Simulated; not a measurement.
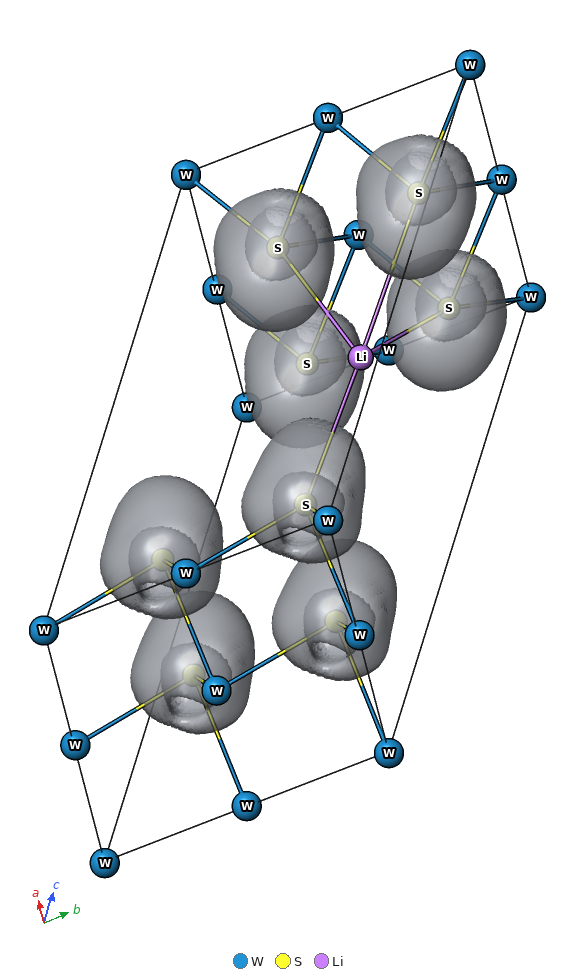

*LiW₄S₈ (cell charge +1, with a compensating background) (cell with a defect). Isosurface of the ELF at 0.75 (grey), seen at an oblique angle. Only the valence region is drawn (cores and ρ < 0.01 e/Å³ removed). Sticks mark near contacts.*

Theory: DFT PBE, scalar-relativistic, plane waves, PAW.

Core electrons are frozen (PAW), and the valence fields are smoothed inside the atomic spheres.

```xyz
13
Lattice="3.1877 5.5213 0.0000 6.3755 0.0000 0.0000 3.1877 1.8404 -7.4744" Properties=species:S:1:pos:R:3 pbc="T T T"
W     6.3830    7.3523   -7.4420
W     3.1952    0.0027   -0.0031
W     1.6118    2.7451   -0.0028
W     4.7786    2.7451   -0.0028
S     6.3830    3.6713   -5.8976
S     9.5706    3.6881   -5.8961
S     7.9912    6.4240   -5.8964
S    11.1501    6.4240   -5.8964
S     3.1952    1.8311   -1.5817
S     6.3830    1.8231   -1.5606
S     4.7825    4.5952   -1.5607
S     7.9836    4.5952   -1.5606
Li    9.5712    5.5066   -3.5419
```

Q: Describe the localisation domains.

A: The ELF exceeds this value in eight regions wrapped around S (the valence shell of each), counted in one cell of 13 atoms. Any copies at cell faces, edges or corners count once. Along the contacts the grid gives the following. W–S (2.42 Å): the ELF peaks at about 0.85 in the valence shell of S, 0.8 Å from its nucleus, and is about 0.50 at the midpoint. Li–S (2.70 Å): the ELF peaks at about 0.90 in the valence shell of S, 0.8 Å from its nucleus, and falls to about 0 next to Li (a largely ionic contact).

Q: Metal or insulator at this level of theory?

A: It is gapped, with a Kohn–Sham gap of 1.7 eV on the k-point mesh (the band edges may lie off the mesh, which would make the gap smaller).

Time and hardware: the PBE relaxation behind this (13 atoms in its input) needed 55 s of wall time on 4 threads of Arm Neoverse V1, with a peak memory of 0.81 GiB. The command was `dft run input.yaml --threads 4 --pin off --max-ram 8192MiB --backend cpu --events-out ev --progress --plain --runs-dir out`. The host was shared with other jobs. The program was a development build.
